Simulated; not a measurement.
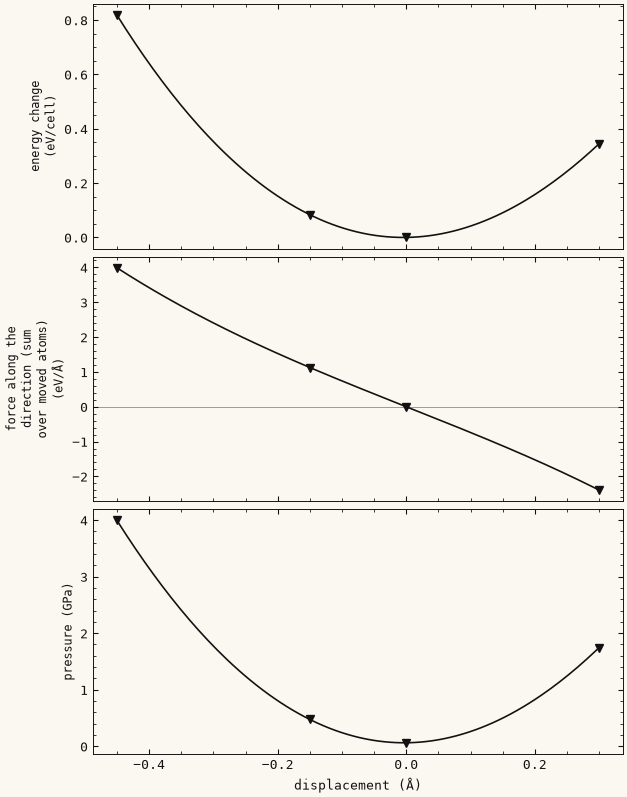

The picture above shows the energy change, force along the direction (sum over moved atoms) and pressure against displacement for MnGa₄, space group Im-3m (No. 229).

The given structure:
```xyz
5
Lattice="-2.7548 2.7548 2.7548 2.7548 -2.7548 2.7548 2.7548 2.7548 -2.7548" Properties=species:S:1:pos:R:3 pbc="T T T"
Mn    0.0000    0.0000    0.0000
Ga    1.3774    1.3774   -1.3774
Ga    1.3774   -1.3774    1.3774
Ga   -1.3774    1.3774    1.3774
Ga    1.3774    1.3774    1.3774
```

Computed with an electronic-structure code: one atom of a crystal moved along a line, all else fixed, by plane-wave density functional theory with PAW datasets, free energies less that of the undisturbed cell, pressure positive in compression; scalar-relativistic. Level: PBEsol, collinear spin.

- wave cutoff: 420 eV
- k mesh: 12×12×12
- occupations: Gaussian
- smearing width: 0.15 eV
- k shift: (0, 0, 0) (mesh steps)
- start: relaxed
- moved atom: 2
- direction: (−1, 0, 0) (Cartesian unit vector)

> Does the undistorted structure sit at the bottom of the curve?

Yes: the energy rises on both sides of the starting structure, which is therefore a minimum along this path.

> Read off the course of the force along the direction (sum over moved atoms).

It falls from 3.99 eV/Å at displacement −0.45 Å to −2.39 eV/Å at 0.30 Å, and changes sign near 0.00 Å.

> How does the pressure vary with displacement?

It goes from 3.993 GPa at displacement −0.45 Å to 1.746 GPa at 0.30 Å, not monotonically, with a low of 0.062 GPa at 0.00 Å.

Note: state may not be the lowest.

Run times: 4 of the runs behind this (PBEsol single point; inputs of 5 atoms) needed 16 s to 3.1 min of wall time each, on one thread of AMD EPYC 9R45 (Zen 5). Launch command: `dft run input.yaml --threads 1 --pin off --max-ram 2560MiB --backend cpu --events-out ev --progress --plain --runs-dir out`. The hosts were shared with other jobs. The program was a development build.
